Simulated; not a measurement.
```
CELL_PARAMETERS angstrom
10.36718 0.00000 0.00000
0.00000 8.23774 0.00000
0.00000 0.00000 5.44396
ATOMIC_POSITIONS crystal
Cs 0.13189 0.75000 0.83923
Cs 0.63189 0.75000 0.66077
Cs 0.86811 0.25000 0.16077
Cs 0.36811 0.25000 0.33923
```

Space group Pnma. This isn't the usual form at ambient conditions. The cell comes from a database of computed structures, not from a measurement.

Method: DFT r2SCAN, scalar-relativistic, plane waves, PAW.

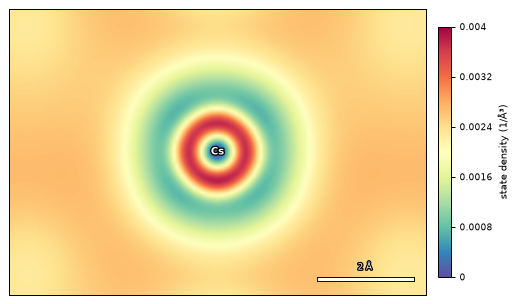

Cs. Density of the Kohn–Sham states from −0.25 to +0.25 eV about the Fermi level (the states at the Fermi level), scaled to one electron a cell: a map on the (100) plane of the conventional cell.

The plotted fields are those of the smooth pseudo-waves, so they aren't physical inside the PAW spheres.

Question: Describe these states.

Answer: Projected on a minimal set of atomic orbitals (Löwdin), they are Cs 6s (over 95 %).

The run took 98 s on 1 thread of Arm Neoverse N1, with other jobs on the host, peak memory 1.6 GiB.
